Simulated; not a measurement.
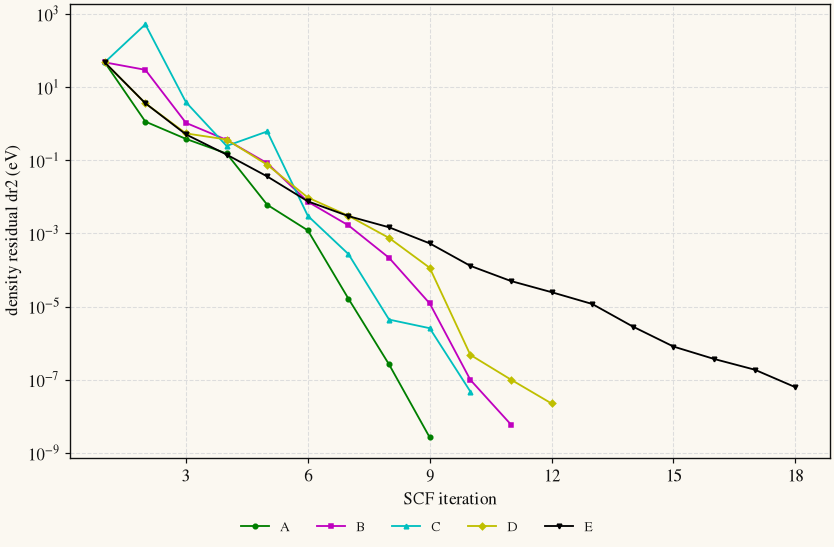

The same cell was run with different SCF settings; each curve is one run.
The run: WO3 (P4/nmm, 8 atoms in the cell), by the program, DFT PBE, scalar-relativistic, plane waves, PAW; cutoff 420 eV, 6×6×8 k-mesh, Gaussian smearing of 0.02 eV.

A: preconditioner: local_kerker
B: mixing beta: 0.1
C: preconditioner: ldos
D: scf algorithm: msr1
E: mixing history: 1 steps

Which runs converged, and in how many iterations?

Answer. Run A converged in 9 iterations. Run C converged in 10 iterations. Run B converged in 11 iterations. Run D converged in 12 iterations. Run E converged in 18 iterations.

The converged runs agree in energy within 1 meV per atom.

Cost: 5 timed runs behind this (PBE single point) took 16 to 20 s of wall time each (median 18 s), on 2 threads of Intel Xeon at 2.5 GHz (Skylake/Cascade Lake). Shared hosts; development build.
